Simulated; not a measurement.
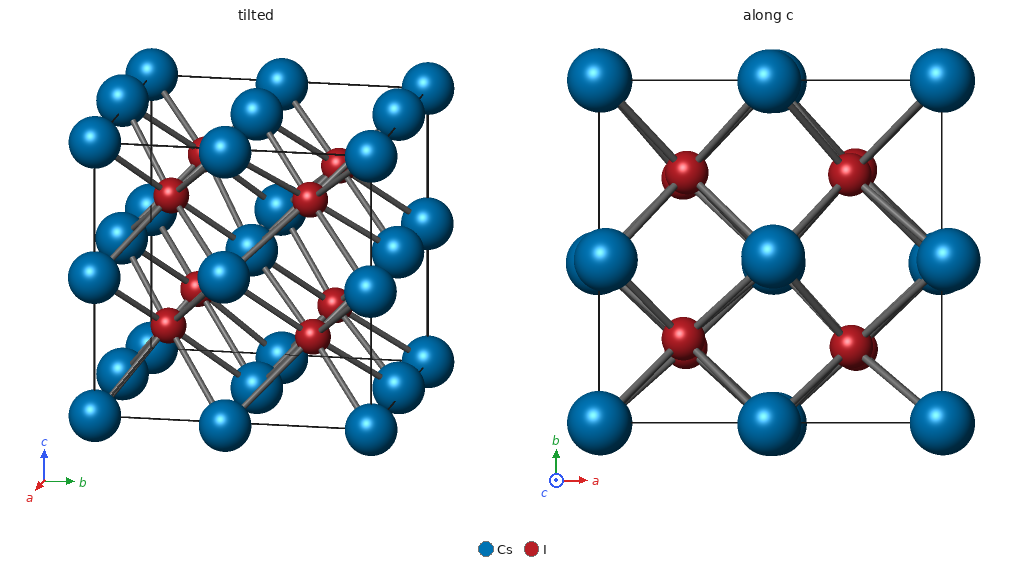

An orthographic ball-and-stick view of the structure, slightly off an axis and along the c axis. The wireframe shows the unit cell. Cell: a = 9.164 Å, b = 9.164 Å, c = 9.164 Å, α = 90.00°, β = 90.00°, γ = 90.00°.

Formula: CsI. Space group: P1, with no symmetry beyond the lattice. It is a distorted form of a primitive cubic structure, space group Pm-3m (No. 221) within 0.60 Å: caesium chloride (CsCl, B2) type. Atoms per cell: 16 (8 Cs, 8 I). Each I atom has eight Cs in a distorted cubic arrangement at about 3.5 to 4.4 Å around it. The bonds build a three-dimensional framework.

Its origin is a structure as deposited in the Crystallography Open Database. The cell is a frame of a molecular-dynamics run on it. It was the input of a calculation with the program.
